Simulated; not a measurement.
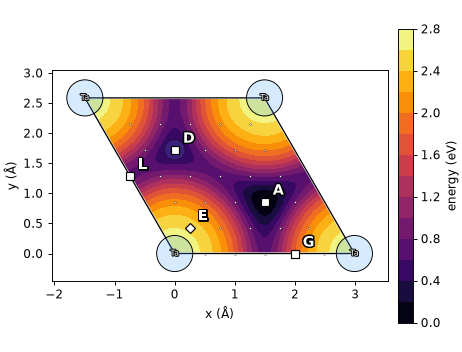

O on a Ta(111) slab cut from the Fm-3m phase, its upper half relaxed before the scan (12 atoms of substrate and one adsorbate in a 2 × 2 cell). O is moved over the surface cell; relaxed at each place: the height of the adsorbate's atoms; substrate rigid; the origin of the map has the adsorbate above Ta9. Places are given modulo a cell vector. The map is drawn in real space over the plane of the surface. The scan uses a 6 × 6 grid; 10 points were computed and 26 follow by symmetry. Places are given in fractions of the 1 × 1 surface cell. All energies are given in eV relative to the lowest grid point. All numbers below come from an electronic-structure code, DFT PBE, scalar-relativistic, plane waves, PAW. Settings: cutoff 420 eV, k-mesh 6×6×1, gaussian smearing 0.1 eV, no spin polarisation.

In the figure: filled contours, dots at the grid points, labelled circles for the atoms of the top layer and small ones for the second layer, the outline of one cell of the plane, lettered points. Between grid points the surface is interpolated.

Is A the lowest point of the computed grid?

Answer. Yes. A, at a threefold hollow over a third-layer Ta atom, (4/6, 2/6) of the cell vectors, has the lowest energy of the grid.

What kind of point is each of A, D, G, L: minimum, saddle, maximum or slope?

Answer. A: minimum; D: minimum; G: on a slope; L: saddle point. (In these two coordinates alone; a stationary point may lie a little off the grid point.)

Rank the lettered points by energy, lowest first.

Answer. A (0.00 eV), D (0.38 eV), L (0.72 eV), G (1.75 eV), E (2.53 eV).

PAW datasets: the set soft_1.

Run time: a run of the calculation behind this (13 atoms in its input) took 6.1 min on 4 threads of Intel Xeon 6975P-C (Granite Rapids). Command: `dft run input.yaml --threads 4 --pin off --max-ram 12288MiB --backend cpu --events-out ev --progress --plain --runs-dir out`. The host was shared, and the program was a development build.
